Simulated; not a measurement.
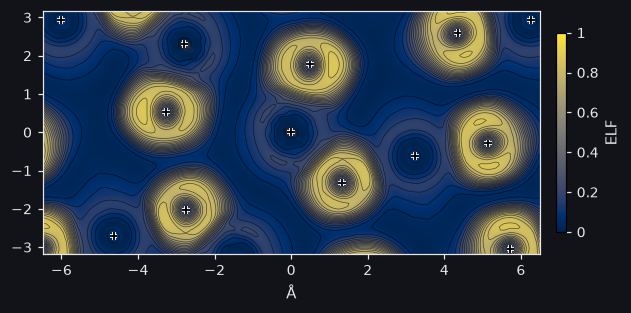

The electron localisation function on a plane through atoms (crosses mark nuclei in the plane).

Method: DFT PBEsol, scalar-relativistic, plane waves, PAW.

Candidates:
A. FeSi$_{2}$, a = 2.68 Å, b = 2.68 Å, c = 5.10 Å, α = 90.00°, β = 90.00°, γ = 90.00°. Space group P4/mmm; computed without spin polarisation.
B. HfTe$_{2}$, a = 3.88 Å, b = 3.88 Å, c = 6.61 Å, α = 90.00°, β = 90.00°, γ = 120.00°. Space group P-3m1; a cell that goes back to a database of computed crystals (as listed there, or changed since), not necessarily the ambient phase.
C. Ga$_{2}$O$_{3}$, a = 12.28 Å, b = 3.05 Å, c = 5.81 Å, α = 90.00°, β = 103.72°, γ = 90.00°. Space group C2/m.

Q: Which system is this?

A: Candidate C: Ga$_{2}$O$_{3}$ on the (010) plane of the conventional cell, which holds Ga and O. Ga–O (1.84 Å): the ELF peaks at about 0.80 in the valence shell of O, 0.6 Å from its nucleus, and is about 0.40 at the midpoint. Ga–O (1.94 Å): the ELF peaks at about 0.85 in the valence shell of O, 0.6 Å from its nucleus, and is about 0.35 at the midpoint.

Time and hardware: 3 timed runs behind this (PBEsol cell relaxation; inputs of 3 to 10 atoms) needed 38 s to 2.3 min of wall time each, on 1 to 4 threads of Intel Xeon Platinum 8375C (Ice Lake) or Intel Xeon Platinum 8488C (Sapphire Rapids). The hosts were shared, so the times are rough. The program was a development build.
